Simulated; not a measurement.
Consider Zr$_{12}$CS$_{12}$O (slab).

The calculation's input:

```
crystal:
  lattice:
    - [7.3942441835, 0.0, 0.0]
    - [0.0, 7.3942441835, 0.0]
    - [0.0, 0.0, 25.3785202039]
  atoms:
    - { symbol: Zr, position: [0.25, 0.25, 0.3349289057] }
    - { symbol: Zr, position: [0.25, 0.75, 0.3349289057] }
    - { symbol: Zr, position: [0.75, 0.25, 0.3349289057] }
    - { symbol: Zr, position: [0.75, 0.75, 0.3349289057] }
    - { symbol: S, position: [0.5, 0.5, 0.3349289057] }
    - { symbol: S, position: [0.5, 0.0, 0.3349289057] }
    - { symbol: S, position: [0.0, 0.5, 0.3349289057] }
    - { symbol: S, position: [0.0, 0.0, 0.3349289057] }
    - { symbol: Zr, position: [0.5, 0.5, 0.4383787924] }
    - { symbol: Zr, position: [0.5, 0.0, 0.4383787924] }
    - { symbol: Zr, position: [0.0, 0.5, 0.4383787924] }
    - { symbol: Zr, position: [0.0, 0.0, 0.4383787924] }
    - { symbol: S, position: [0.75, 0.75, 0.4323660639] }
    - { symbol: S, position: [0.75, 0.25, 0.4323660639] }
    - { symbol: S, position: [0.25, 0.75, 0.4323660639] }
    - { symbol: S, position: [0.25, 0.25, 0.4323660639] }
    - { symbol: Zr, position: [0.75, 0.75, 0.5280819531] }
    - { symbol: Zr, position: [0.75, 0.25, 0.5280819531] }
    - { symbol: Zr, position: [0.25, 0.75, 0.5280819531] }
    - { symbol: Zr, position: [0.25, 0.25, 0.5280819531] }
    - { symbol: S, position: [0.0, 0.0, 0.549261723] }
    - { symbol: S, position: [0.0, 0.5, 0.549261723] }
    - { symbol: S, position: [0.5, 0.0, 0.549261723] }
    - { symbol: S, position: [0.5, 0.5, 0.549261723] }
    - { symbol: C, position: [0.5, 0.25, 0.5981219399] }
    - { symbol: O, position: [0.5, 0.25, 0.6434358506] }
basis:
  ecutwfc: 420
kpoints:
  mp_grid: { grid: [4, 4, 1] }
hamiltonian:
  xc: pbe
scf:
  occupations: { method: gaussian, width: 0.1 }
output:
  forces: true
  eigenvalues: true
  write_density: true
  write_potential: true
  elf: true
  volumetric_format: npy
relax:
  adjacent_minimum: "off"
  f_tol: 0.03
  max_steps: 70
  constraints: [{ sites: [0, 1, 2, 3, 4, 5, 6, 7] }]
efield:
  axis: 3
  dipole_correction: true
  ramp_width: 0.04
```

Launched as:

```sh
dft run input.yaml --threads 4 --pin off --max-ram 10240MiB --backend cpu --events-out ev --progress --plain --runs-dir out
```

The fields are those of the run's last geometry, not of the input's.

Relaxed with some atoms held in place (force components of up to 1.5 eV/Å remain on those).

All numbers below come from DFT PBE, scalar-relativistic, plane waves, PAW.

> What can the converged valence pseudo-density and electron localisation function tell about the bonding?

C–O (1.17 Å): the density is about 3.7 e/Å³ at the midpoint; the ELF peaks at about 0.85 between the atoms.
Zr–S (2.61 Å): ρ is about 0.37 e/Å³ halfway; the ELF peaks at about 0.85 in the valence shell of S, 0.8 Å from its nucleus, and is about 0.30 at the midpoint; no shared electron pair shows on this line.

> Does the calculation make it a metal, or give it a gap?

It has no gap at the Fermi level at this level of theory.

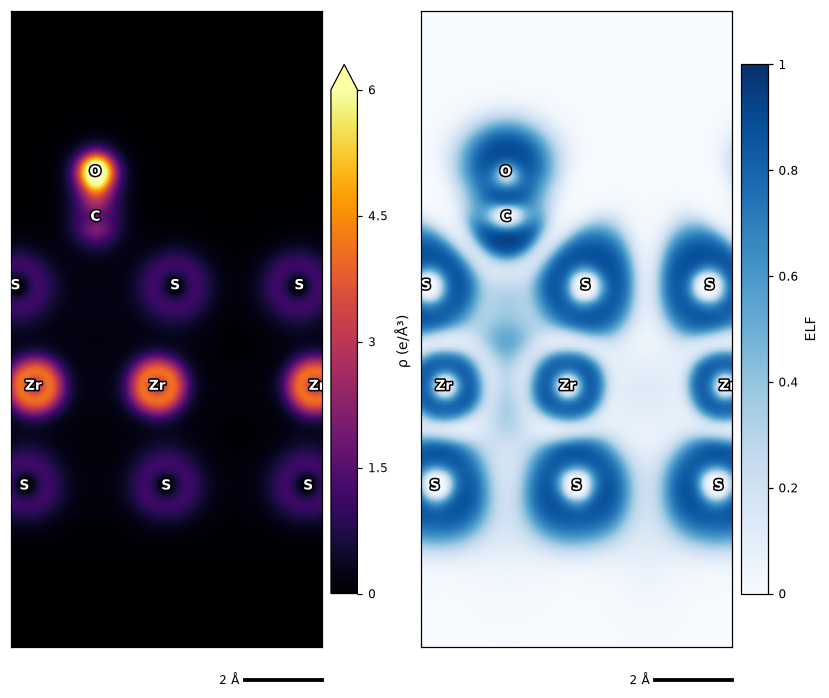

Computed valence pseudo-density and electron localisation function on the (100) plane of the calculation cell, a cut from vacuum to vacuum, in this order. 

Core electrons are frozen (PAW), and the valence fields are smoothed inside the atomic spheres.

Cost: the PBE relaxation behind this (26 atoms in its input) took 11 min of wall time on 4 threads of Arm Neoverse V2, with a peak memory of 4.1 GiB. The host was shared, so the time is rough. The program was a development build.
